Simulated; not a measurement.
## Geometry relaxation, with input and output: AlCl3 (part 1 of 4)

System: AlCl3 (slab, 24 atoms in the cell).
Method: DFT PBEsol, scalar-relativistic, plane waves, PAW, no spin polarisation.

The structure derives from an entry of the Crystallography Open Database. It belongs to a series of runs on one base structure; here: (0 2 1) slab, atoms relaxed. Figures and captions count atoms from 1; the log counts them from 0 in places.

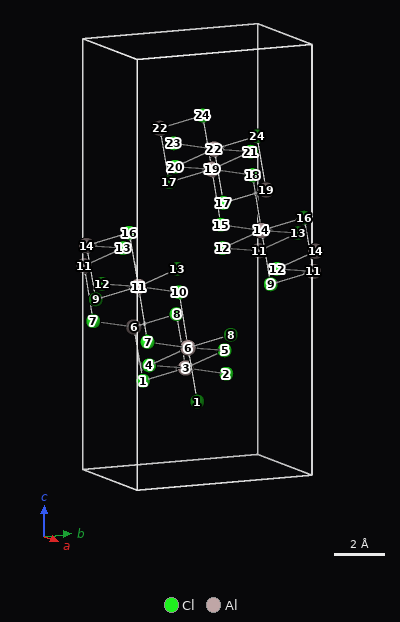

Fig. 1: The structure as given in the input (ball-and-stick view of the cell of the calculation, with the vacuum cut short, seen slightly off an axis; neighbours outside the cell are drawn fainter; atoms are numbered from 1 in the order of the input). An atom can appear more than once, as a periodic image. Near neighbours in the periodic cell (some may lie outside the picture): Cl has 2 Al at 2.32 Å; Cl has 1 Al at 2.32 Å; Al has 5 Cl at 2.32 Å; Al has 6 Cl at 2.32 Å.

Input:
```yaml
crystal:
  lattice:
    - [5.9338300134, 0.0, 0.0]
    - [-1.0569244253, 8.0944972947, 0.0]
    - [0.0, 0.0, 25.743496684]
  atoms:
    - { symbol: Cl, position: [0.0594864857, 0.325644585, 0.2913357145] }
    - { symbol: Cl, position: [0.3103953994, 0.7240654212, 0.3014566479] }
    - { symbol: Al, position: [0.4043245188, 0.4628546486, 0.3200653023] }
    - { symbol: Cl, position: [0.5392836039, 0.2122207079, 0.3347536308] }
    - { symbol: Cl, position: [0.7454348686, 0.5791365941, 0.3568060365] }
    - { symbol: Al, position: [0.8803939537, 0.3285026534, 0.3714943651] }
    - { symbol: Cl, position: [0.9743230731, 0.0672918809, 0.3901030195] }
    - { symbol: Cl, position: [0.2252319868, 0.4657127171, 0.4002239529] }
    - { symbol: Cl, position: [0.4877259765, 0.9227636857, 0.4455558808] }
    - { symbol: Cl, position: [0.7386348903, 0.3211845219, 0.4556768142] }
    - { symbol: Al, position: [0.8325640097, 0.0599737493, 0.4742854686] }
    - { symbol: Cl, position: [0.9675230948, 0.8093398086, 0.4889737972] }
    - { symbol: Cl, position: [0.1736743594, 0.1762556948, 0.5110262028] }
    - { symbol: Al, position: [0.3086334446, 0.9256217541, 0.5257145314] }
    - { symbol: Cl, position: [0.402562564, 0.6644109815, 0.5443231858] }
    - { symbol: Cl, position: [0.6534714777, 0.0628318177, 0.5544441192] }
    - { symbol: Cl, position: [0.9159654674, 0.5198827863, 0.5997760471] }
    - { symbol: Cl, position: [0.1668743811, 0.9183036225, 0.6098969805] }
    - { symbol: Al, position: [0.2608035005, 0.65709285, 0.6285056349] }
    - { symbol: Cl, position: [0.3957625856, 0.4064589093, 0.6431939635] }
    - { symbol: Cl, position: [0.6019138503, 0.7733747955, 0.6652463692] }
    - { symbol: Al, position: [0.7368729354, 0.5227408548, 0.6799346977] }
    - { symbol: Cl, position: [0.8308020548, 0.2615300822, 0.6985433521] }
    - { symbol: Cl, position: [0.0817109685, 0.6599509184, 0.7086642855] }
basis:
  ecutwfc: 420
kpoints:
  mp_grid: { grid: [5, 4, 1] }
hamiltonian:
  xc: pbesol
scf:
  occupations: { method: gaussian, width: 0.05 }
output:
  forces: true
  eigenvalues: true
  write_density: true
  write_potential: true
  elf: true
  volumetric_format: npy
relax:
  adjacent_minimum: "off"
  f_tol: 0.02
  max_steps: 60
efield:
  axis: 3
  dipole_correction: true
  ramp_width: 0.04
```

Run on 2 threads of Arm Neoverse V2, 24 GiB of memory available, shared host.

Launch command:
```bash
dft run input.yaml --threads 2 --pin off --max-ram 5120MiB --backend cpu --events-out ev --progress --plain --runs-dir out
```

Output:
```
Engine: dft, aarch64-unknown-linux-gnu
Pseudopotentials: kind: paw
Pseudopotential: Cl, paw, valence charge 7, recommended cutoff 420 eV (normal), Cl.paw
Pseudopotential: Al, paw, valence charge 3, recommended cutoff 420 eV (normal), Al.paw
Functional definition: PBEsol
  exchange = pbesol_x
  correlation = pbesol_c
Crystal: 24 atoms, lattice volume = 1236.495 Å³
Basis set: ecut = 420 eV, 24131 PW (Γ), exchange–correlation on 80×120×360 points (8 copies of the dense FFT grid, shifted against one another)
Bands: 96, of which v1, the nominal top of the filled ones, is band 72 counted from 1 (71 counted from 0)
Symmetry: 1 space group operations
k-points: 11 of 20 (time reversal used)
Non-local potential: Cl, projectors of the file, l = 0: 2, l = 1: 2, l = 2: 2
Non-local potential: Al, projectors of the file, l = 0: 2, l = 1: 2, l = 2: 1
PAW form: soft (Blöchl's): semilocal exchange-correlation on the pseudo side does not see the compensation charge
PAW frozen core: Cl, regenerated for the run's functional, and the local potential with it (the file was generated under x = pbe(κ = 0.804, μ = 0.2195149727645171), c = pbe(β = 0.06672455060314922))
PAW frozen core: Al, regenerated for the run's functional, and the local potential with it (the file was generated under x = pbe(κ = 0.804, μ = 0.2195149727645171), c = pbe(β = 0.06672455060314922))
PAW one-centre angular grid: Cl, 110 points (default); XC on 64 Gauss nodes
PAW one-centre angular grid: Al, 110 points (default); XC on 64 Gauss nodes
Initial density: superposition of atomic densities (neutral atoms: chi_scale 0, normalization atom), corrected by the library's trained network
Initial wavefunctions: pseudopotential atomic-orbital guess
Functional: x = pbesol(κ = 0.804, μ = 0.12345679012345678), c = pbesol(β = 0.046)
SCF iter   1: F=—  HF=-22276.526705 eV  |F-HF|=—  |Δ(HF+E_count)|=         —  Δρ=2.64e-3  dr2=1.24e-1  ethr=1.77e-3  p=-0.000 e·Å  D=-1.74e-14 V/Å  ΔV_dip=0.00 eV  dr2_dipole=7.41e-11  V_vac-E_F(+/−)=5.28/5.28 eV  ⟨swp⟩=9.9  Hψ=6209  notcnv=0  defer=108
efield: sawtooth ramp at fractional position 0.9800 (placed from the atoms, in the widest stretch of the axis that holds none; the zero of the levels goes with the place), width 0.0400; the density the first Hamiltonian is built on has a dipole p = -0.000 e·Å; the dipole correction subtracts the counter field D = -1.74e-14 V/Å, which shifts the + side's vacuum level by +0.00 eV against the − side's; the planar-averaged density in the ramp window peaks in size at 7.3e-6 e/Å³
preconditioner: auto → Resta (q_TF=auto, 1.907 Å⁻¹)  ε∞=2.1  [insulator: Δε(μ)=3.360 eV  Ē_g=11.953 eV  σ=0.050 eV  W_gap=1.00  n_scr=142 (ndim 8)  ℏωp=12.7 eV  f_vac=0.517  D(μ)=0.00/eV (n_scr^D=0)  ε∞_Penn≈2.1  vacuum switching on, ρ_ref=1.0e-2 e/Å³]
SCF iter   2: F=—  HF=-22276.493221 eV  |F-HF|=—  |Δ(HF+E_count)|=   3.35e-2  Δρ=8.84e-4  dr2=7.20e-3  ethr=8.63e-5  p=-0.000 e·Å  D=-1.38e-6 V/Å  ΔV_dip=0.00 eV  dr2_dipole=3.21e-10  V_vac-E_F(+/−)=5.30/5.30 eV  ⟨swp⟩=2.0  Hψ=1865  notcnv=0  defer=198
SCF iter   3: F=—  HF=-22276.493951 eV  |F-HF|=—  |Δ(HF+E_count)|=   7.30e-4  Δρ=3.58e-4  dr2=1.03e-3  ethr=5.00e-6  p=0.000 e·Å  D=1.64e-6 V/Å  ΔV_dip=-0.00 eV  dr2_dipole=1.43e-10  V_vac-E_F(+/−)=5.29/5.29 eV  ⟨swp⟩=2.2  Hψ=1543  notcnv=0  defer=198
SCF iter   4: F=—  HF=-22276.494435 eV  |F-HF|=—  |Δ(HF+E_count)|=   4.84e-4  Δρ=7.86e-5  dr2=8.72e-5  ethr=7.17e-7  p=-0.000 e·Å  D=-1.54e-6 V/Å  ΔV_dip=0.00 eV  dr2_dipole=1.83e-10  V_vac-E_F(+/−)=5.29/5.29 eV  ⟨swp⟩=3.0  Hψ=1634  notcnv=0  defer=198
iter 5 did not close the SCF: its close was put off for the readings that it lacked (scf_convergence_deferred on its scf_iter line)
SCF iter   5: F=-22276.494464 eV  HF=-22276.494462 eV  |F-HF|=2.07e-6  |Δ(HF+E_count)|=   2.65e-5  Δρ=1.80e-5  dr2=4.30e-6  ethr=6.06e-8  p=0.000 e·Å  D=5.73e-7 V/Å  ΔV_dip=-0.00 eV  dr2_dipole=2.23e-11  V_vac-E_F(+/−)=5.29/5.29 eV  ⟨swp⟩=2.0  Hψ=1474  notcnv=0  defer=198
SCF iter   6: F=-22276.494465 eV  HF=-22276.494464 eV  |F-HF|=7.35e-7  |Δ(HF+E_count)|=   2.78e-6  Δρ=6.68e-6  dr2=4.63e-7  ethr=2.99e-9  p=-0.000 e·Å  D=-1.78e-7 V/Å  ΔV_dip=0.00 eV  dr2_dipole=2.12e-12  V_vac-E_F(+/−)=5.29/5.29 eV  ⟨swp⟩=27.6  Hψ=11932  notcnv=0
SCF 1 converged in 6 iterations: F = -22276.494465 eV  dr2 = 4.63e-7
  greatest PAW one-centre occupation: 0.908 electrons in one spin orbital (limit 2), on the Cl atom at site 19 (counted from 0), in its partial waves of l = 0
relax step   1: F+E_penalty+E_count = -22276.49446504 eV  Δ(F+E_penalty+E_count) = +0.000e0 eV  max|allowed force component| = 1.544e0 eV/Å  Δτ_max = 0.0000 Å  (6 SCF iters, dr2 threshold 1.00e-5 eV, accepted)
Initial density: handed on by an earlier stage of this run
Initial wavefunctions: those handed on with the density
iter 1 solved again at ethr=2.52e-4 eV; its pass at ethr=3.10e-3 eV (dr2=3.63e-1 eV) is discarded
SCF iter   1: F=—  HF=-22277.533595 eV  |F-HF|=—  |Δ(HF+E_count)|=         —  Δρ=4.45e-3  dr2=3.69e-1  ethr=2.52e-4  p=-0.000 e·Å  D=-1.78e-7 V/Å  ΔV_dip=0.00 eV  dr2_dipole=5.34e-12  V_vac-E_F(+/−)=4.98/4.98 eV  ⟨swp⟩=1.3  Hψ=4080  notcnv=0  defer=196
efield: sawtooth ramp at fractional position 0.9800 (handed on by an earlier solve), width 0.0400; the density the first Hamiltonian is built on has a dipole p = -0.000 e·Å; the dipole correction subtracts the counter field D = -1.78e-7 V/Å, which shifts the + side's vacuum level by +0.00 eV against the − side's; the planar-averaged density in the ramp window peaks in size at 5.4e-8 e/Å³
preconditioner: auto → Resta (q_TF=auto, 1.907 Å⁻¹)  ε∞=2.1  [insulator: Δε(μ)=4.294 eV  Ē_g=12.092 eV  σ=0.050 eV  W_gap=1.00  n_scr=142 (ndim 8)  ℏωp=12.7 eV  f_vac=0.522  D(μ)=0.00/eV (n_scr^D=0)  ε∞_Penn≈2.1  vacuum switching on, ρ_ref=1.1e-2 e/Å³]
SCF iter   2: F=—  HF=-22277.459418 eV  |F-HF|=—  |Δ(HF+E_count)|=   7.42e-2  Δρ=2.20e-3  dr2=6.12e-2  ethr=2.52e-4  p=0.000 e·Å  D=6.58e-7 V/Å  ΔV_dip=-0.00 eV  dr2_dipole=7.52e-15  V_vac-E_F(+/−)=5.12/5.12 eV  ⟨swp⟩=3.0  Hψ=1316  notcnv=0  defer=196
SCF iter   3: F=—  HF=-22277.454566 eV  |F-HF|=—  |Δ(HF+E_count)|=   4.85e-3  Δρ=6.14e-4  dr2=6.92e-3  ethr=4.25e-5  p=0.000 e·Å  D=9.24e-7 V/Å  ΔV_dip=-0.00 eV  dr2_dipole=1.24e-11  V_vac-E_F(+/−)=5.16/5.16 eV  ⟨swp⟩=2.0  Hψ=1703  notcnv=0  defer=198
SCF iter   4: F=—  HF=-22277.455099 eV  |F-HF|=—  |Δ(HF+E_count)|=   5.33e-4  Δρ=1.55e-4  dr2=3.40e-4  ethr=4.81e-6  p=0.000 e·Å  D=3.02e-7 V/Å  ΔV_dip=-0.00 eV  dr2_dipole=1.16e-14  V_vac-E_F(+/−)=5.19/5.19 eV  ⟨swp⟩=2.0  Hψ=1514  notcnv=0  defer=198
SCF iter   5: F=—  HF=-22277.455299 eV  |F-HF|=—  |Δ(HF+E_count)|=   2.00e-4  Δρ=4.79e-5  dr2=3.28e-5  ethr=2.36e-7  p=0.000 e·Å  D=2.65e-7 V/Å  ΔV_dip=-0.00 eV  dr2_dipole=1.81e-12  V_vac-E_F(+/−)=5.19/5.19 eV  ⟨swp⟩=2.0  Hψ=1484  notcnv=0  defer=198
SCF iter   6: F=-22277.455325 eV  HF=-22277.455325 eV  |F-HF|=3.39e-7  |Δ(HF+E_count)|=   2.59e-5  Δρ=1.06e-5  dr2=2.14e-6  ethr=2.28e-8  p=-0.000 e·Å  D=-5.99e-8 V/Å  ΔV_dip=0.00 eV  dr2_dipole=8.22e-13  V_vac-E_F(+/−)=5.19/5.19 eV  ⟨swp⟩=28.4  Hψ=12658  notcnv=0
SCF 2 converged in 6 iterations: F = -22277.455325 eV  dr2 = 2.14e-6
  Residual-converged pass: ⟨swp⟩=1.0  Hψ=1100  notcnv=0  max |occ|·‖R‖ = 6.8e-9 eV (tolerance 1.0e-8 eV)  dr2=2.14e-6  dr2_onsite=4.06e-8  max |Δocc| = 0.0e0
  greatest PAW one-centre occupation: 0.907 electrons in one spin orbital (limit 2), on the Cl atom at site 19 (counted from 0), in its partial waves of l = 0
relax step   2: F+E_penalty+E_count = -22277.45532475 eV  Δ(F+E_penalty+E_count) = -9.609e-1 eV  max|allowed force component| = 1.118e0 eV/Å  Δτ_max = 0.1946 Å  (6 SCF iters, dr2 threshold 1.00e-4 eV, accepted)
[... from here on the SCF iterations and repeated set-up lines of each step are left out, up to the last step ...]
SCF 3 converged in 5 iterations: F = -22277.745550 eV  dr2 = 9.46e-6
relax step   3: F+E_penalty+E_count = -22277.74554997 eV  Δ(F+E_penalty+E_count) = -2.902e-1 eV  max|allowed force component| = 4.365e-1 eV/Å  Δτ_max = 0.1947 Å  (5 SCF iters, dr2 threshold 7.81e-5 eV, accepted)
SCF 4 converged in 5 iterations: F = -22277.875277 eV  dr2 = 4.94e-6
relax step   4: F+E_penalty+E_count = -22277.87527668 eV  Δ(F+E_penalty+E_count) = -1.297e-1 eV  max|allowed force component| = 2.097e-1 eV/Å  Δτ_max = 0.2000 Å  (5 SCF iters, dr2 threshold 2.91e-5 eV, accepted)
SCF 5 converged in 5 iterations: F = -22277.929110 eV  dr2 = 4.55e-6
relax step   5: F+E_penalty+E_count = -22277.92911035 eV  Δ(F+E_penalty+E_count) = -5.383e-2 eV  max|allowed force component| = 9.581e-2 eV/Å  Δτ_max = 0.2000 Å  (5 SCF iters, dr2 threshold 6.71e-6 eV, accepted)
SCF 6 converged in 6 iterations: F = -22277.958785 eV  dr2 = 9.22e-8
relax step   6: F+E_penalty+E_count = -22277.95878464 eV  Δ(F+E_penalty+E_count) = -2.967e-2 eV  max|allowed force component| = 3.938e-2 eV/Å  Δτ_max = 0.2000 Å  (6 SCF iters, dr2 threshold 1.92e-6 eV, accepted)
SCF 7 converged in 7 iterations: F = -22277.971307 eV  dr2 = 1.33e-8
relax step   7: F+E_penalty+E_count = -22277.97130665 eV  Δ(F+E_penalty+E_count) = -1.252e-2 eV  max|allowed force component| = 6.880e-2 eV/Å  Δτ_max = 0.2000 Å  (7 SCF iters, accepted)
SCF 8 converged in 6 iterations: F = -22277.969261 eV  dr2 = 2.91e-7
relax step   8: F+E_penalty+E_count = -22277.96926109 eV  Δ(F+E_penalty+E_count) = +2.046e-3 eV  max|allowed force component| = 1.392e-1 eV/Å  Δτ_max = 0.1829 Å  (6 SCF iters, dr2 threshold 8.00e-7 eV, rejected (line search))
SCF 9 converged in 6 iterations: F = -22277.976320 eV  dr2 = 9.80e-8
relax step   9: F+E_penalty+E_count = -22277.97632009 eV  Δ(F+E_penalty+E_count) = -5.013e-3 eV  max|allowed force component| = 4.157e-2 eV/Å  Δτ_max = 0.0914 Å  (6 SCF iters, accepted)
SCF 10 converged in 6 iterations: F = -22277.978681 eV  dr2 = 8.63e-8
relax step  10: F+E_penalty+E_count = -22277.97868097 eV  Δ(F+E_penalty+E_count) = -2.361e-3 eV  max|allowed force component| = 1.651e-2 eV/Å  Δτ_max = 0.0975 Å  (6 SCF iters, dr2 threshold 6.31e-7 eV, accepted)
SCF 11 converged in 2 iterations: F = -22277.978681 eV  dr2 = 9.41e-9
relax step  11: F+E_penalty+E_count = -22277.97868101 eV  Δ(F+E_penalty+E_count) = -3.605e-8 eV  max|allowed force component| = 1.654e-2 eV/Å  Δτ_max = 0.0000 Å  (2 SCF iters, accepted)
SCF 12 converged in 7 iterations: F = -22277.979588 eV  dr2 = 9.42e-9
relax step  12: F+E_penalty+E_count = -22277.97958843 eV  Δ(F+E_penalty+E_count) = -9.074e-4 eV  max|allowed force component| = 5.901e-2 eV/Å  Δτ_max = 0.1466 Å  (7 SCF iters, accepted)
SCF 13 converged in 4 iterations: F = -22277.981009 eV  dr2 = 1.21e-6
relax step  13: F+E_penalty+E_count = -22277.98100857 eV  Δ(F+E_penalty+E_count) = -1.420e-3 eV  max|allowed force component| = 3.706e-2 eV/Å  Δτ_max = 0.0171 Å  (4 SCF iters, dr2 threshold 3.48e-6 eV, accepted)
SCF 14 converged in 6 iterations: F = -22277.978760 eV  dr2 = 3.09e-8
relax step  14: F+E_penalty+E_count = -22277.97875975 eV  Δ(F+E_penalty+E_count) = +2.249e-3 eV  max|allowed force component| = 1.155e-1 eV/Å  Δτ_max = 0.0326 Å  (6 SCF iters, dr2 threshold 5.42e-7 eV, rejected (line search))
SCF 15 converged in 6 iterations: F = -22277.981870 eV  dr2 = 1.66e-8
relax step  15: F+E_penalty+E_count = -22277.98187034 eV  Δ(F+E_penalty+E_count) = -8.618e-4 eV  max|allowed force component| = 6.273e-3 eV/Å  Δτ_max = 0.0163 Å  (6 SCF iters, accepted)
SCF 16 converged in 6 iterations: F = -22277.982676 eV  dr2 = 8.72e-8
relax step  16: F+E_penalty+E_count = -22277.98267629 eV  Δ(F+E_penalty+E_count) = -8.060e-4 eV  max|allowed force component| = 2.778e-2 eV/Å  Δτ_max = 0.0619 Å  (6 SCF iters, accepted)
SCF 17 converged in 6 iterations: F = -22277.982995 eV  dr2 = 3.51e-8
relax step  17: F+E_penalty+E_count = -22277.98299535 eV  Δ(F+E_penalty+E_count) = -3.191e-4 eV  max|allowed force component| = 2.564e-2 eV/Å  Δτ_max = 0.0406 Å  (6 SCF iters, accepted)
SCF 18 converged in 6 iterations: F = -22277.983234 eV  dr2 = 6.12e-8
relax step  18: F+E_penalty+E_count = -22277.98323389 eV  Δ(F+E_penalty+E_count) = -2.385e-4 eV  max|allowed force component| = 1.333e-2 eV/Å  Δτ_max = 0.0544 Å  (6 SCF iters, dr2 threshold 5.60e-7 eV, accepted)
iter 1 solved again at ethr=4.42e-11 eV; its pass at ethr=3.10e-3 eV (dr2=6.37e-8 eV) is discarded
SCF iter   1: F=—  HF=-22277.983272 eV  |F-HF|=—  |Δ(HF+E_count)|=         —  Δρ=2.14e-6  dr2=6.43e-8  ethr=4.42e-11  p=0.000 e·Å  D=3.96e-7 V/Å  ΔV_dip=-0.00 eV  dr2_dipole=5.10e-13  V_vac-E_F(+/−)=5.37/5.37 eV  ⟨swp⟩=1.0  Hψ=2530  notcnv=0
efield: sawtooth ramp at fractional position 0.9800 (handed on by an earlier solve), width 0.0400; the density the first Hamiltonian is built on has a dipole p = 0.000 e·Å; the dipole correction subtracts the counter field D = 3.96e-7 V/Å, which shifts the + side's vacuum level by -0.00 eV against the − side's; the planar-averaged density in the ramp window peaks in size at 1.9e-7 e/Å³
preconditioner: auto → Resta (q_TF=auto, 1.907 Å⁻¹)  ε∞=2.1  [insulator: Δε(μ)=4.823 eV  Ē_g=12.238 eV  σ=0.050 eV  W_gap=1.00  n_scr=142 (ndim 8)  ℏωp=12.7 eV  f_vac=0.524  D(μ)=0.00/eV (n_scr^D=0)  ε∞_Penn≈2.1  vacuum switching on, ρ_ref=1.1e-2 e/Å³]
SCF iter   2: F=-22277.983234 eV  HF=-22277.983234 eV  |F-HF|=1.32e-8  |Δ(HF+E_count)|=   3.81e-5  Δρ=9.85e-7  dr2=1.04e-8  ethr=4.42e-11  p=0.000 e·Å  D=3.02e-7 V/Å  ΔV_dip=-0.00 eV  dr2_dipole=3.86e-13  V_vac-E_F(+/−)=5.37/5.37 eV  ⟨swp⟩=11.2  Hψ=7932  notcnv=0
SCF 19 converged in 2 iterations: F = -22277.983234 eV  dr2 = 1.04e-8
relax step  19: F+E_penalty+E_count = -22277.98323391 eV  Δ(F+E_penalty+E_count) = -2.095e-8 eV  max|allowed force component| = 1.343e-2 eV/Å  Δτ_max = 0.0000 Å  (2 SCF iters, accepted)
```

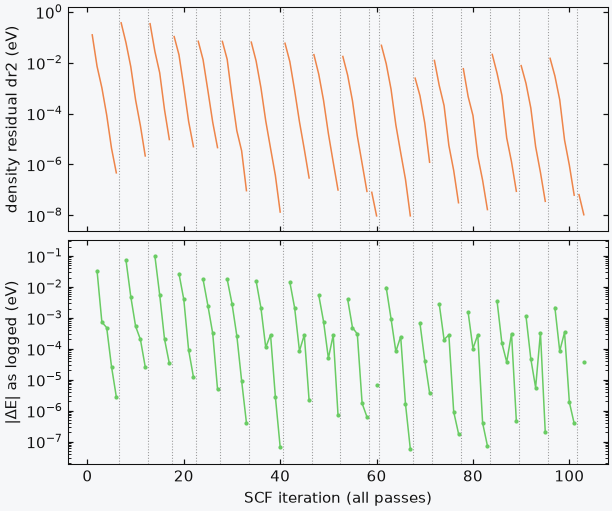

Fig. 2: Convergence of the self-consistent field: density residual dr2 and size of the energy change against the SCF iteration. The dotted lines part the SCF passes of the relaxation: geometry steps, rejected trials and re-solves on a re-selected basis. The 19 passes take 2 to 7 iterations each, 103 in all.

Time and hardware: the PBEsol relaxation behind this (24 atoms in its input) needed 29 min (wall time) on 2 threads of Arm Neoverse V2. The machine was shared, so the time is rough. The program was a development build.
